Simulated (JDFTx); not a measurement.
**Energy of Ni along an even scaling of the cell**

System: Ni (1 atom in the cell).
Method: Kohn-Sham DFT of a periodic cell, PBE, PseudoDojo-SR-PBE-0.5-standard, spin-polarised (JDFTx 1.7.0 (patched build)).

The 7 runs differ only in the geometry, by an even scaling of the cell at fixed fractional positions. The structure derives from a Materials Project entry.

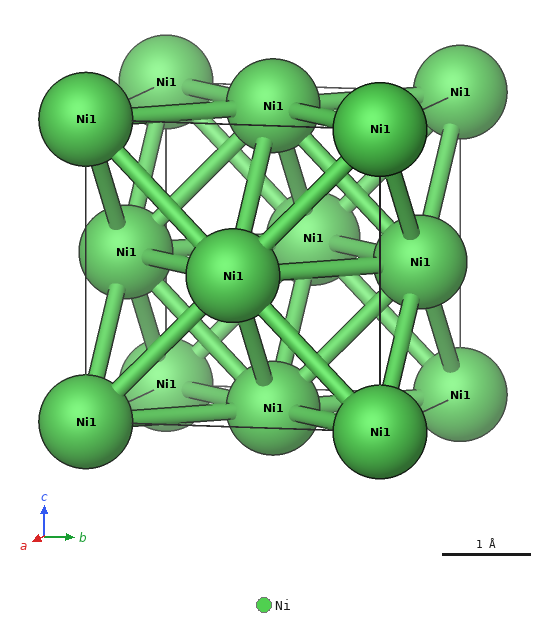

Figure 1. The structure of run 4 (ball-and-stick view of the cell 4 times as large as that of the calculation, set on its symmetry axes, seen slightly off an axis; atoms are numbered from 1 in the order of the input).

**Input of run 4**
```
lattice \
    0.0000000000     3.2835369649     3.2835369649 \
    3.2835369649     0.0000000000     3.2835369649 \
    3.2835369649     3.2835369649     0.0000000000
coords-type Lattice
ion Ni     0.0000000000     0.0000000000     0.0000000000 1

ion-species pseudo/Ni.upf
elec-cutoff 49
elec-ex-corr gga-PBE
kpoint-folding 13 13 13
elec-smearing Fermi 0.0018374661
elec-n-bands 15
spintype z-spin
initial-magnetic-moments Ni 1
elec-initial-magnetization 1 no
electronic-SCF nIterations 100 energyDiffThreshold 1e-09
electronic-minimize nIterations 30 energyDiffThreshold 1e-7
forces-output-coords Cartesian

dump-name run.$VAR
dump End Ecomponents EigStats BandEigs Kpoints Forces Stress ElecDensity Dtot
```

Command:
```bash
jdftx -c 1 -i Ni.in -o Ni.out
```

Lattice vectors (Å) and fractional positions of run 4:
```
   0.000000    1.737573    1.737573
   1.737573    0.000000    1.737573
   1.737573    1.737573    0.000000
Ni  0.000000  0.000000  0.000000
```

Run 2 differs from it as follows:
```diff
-    0.0000000000     3.2835369649     3.2835369649 \
-    3.2835369649     0.0000000000     3.2835369649 \
-    3.2835369649     3.2835369649     0.0000000000
+    0.0000000000     3.2391594039     3.2391594039 \
+    3.2391594039     0.0000000000     3.2391594039 \
+    3.2391594039     3.2391594039     0.0000000000
```

**Results, with one run withheld**

| run | volume per atom (Å³) | free energy per atom, from the lowest run given (meV) | pressure (GPa) |
| --- | --- | --- | --- |
| 1 | 9.862 | 74.36 | 25.31 |
| 2 | 10.072 | ? | ? |
| 3 | 10.282 | 24.26 | 13.30 |
| 4 | 10.492 | 10.14 | 8.25 |
| 5 | 10.702 | 2.29 | 3.75 |
| 6 | 10.912 | 0.00 | −0.24 |
| 7 | 11.122 | 2.70 | −3.90 |

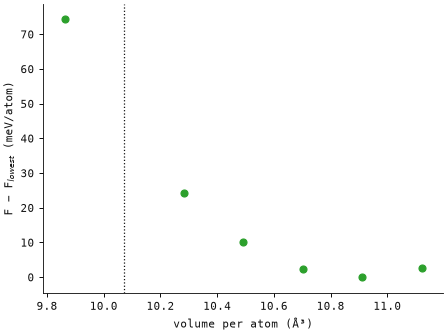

Figure 2. Free energy per atom of the runs given; the dotted line marks run 2.

What should run 2 give?

A cubic polynomial in V^(−2/3) (the Birch–Murnaghan form), fitted to the 6 runs given, misses them by at most 0.01 meV per atom. With x = V^(−2/3) − 0.20791 Å⁻², it reads F = 7.4493 + 3339.8 x + 3.776e+05 x² + 8.0403e+05 x³ (meV per atom). At run 2 it gives 45.38 meV per atom, and the run itself gives 45.39. The slope of the fit gives a pressure −dF/dV of 19.00 GPa there, and the run prints 18.96 GPa. The fit has its minimum at 10.899 Å³ per atom, where V d²F/dV² gives 198 GPa: the bulk modulus at this level, since symmetry fixes the shape and the positions.

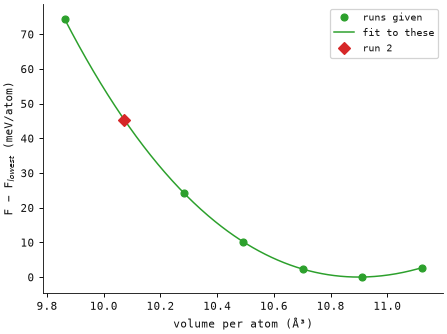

Figure 3. The fit and the withheld run.

**Some lines of the output (run 2)**
```
[...]
unit cell volume = 67.9715
     Etot =     -164.1439897589584689
        F =     -164.1444333005073872
	HOMO-LUMO gap: +0.000146
	Optical gap  : +0.001618 at state 127 ( [ +0.000000 +0.384615 +0.384615 ] spin -1 )
```

Time and hardware: 7 timed runs behind this (PBE equation of state) took 82 to 97 s of wall time each (median 88 s), on one thread of Arm Neoverse V1. The hosts were shared with other jobs, which can slow a run.
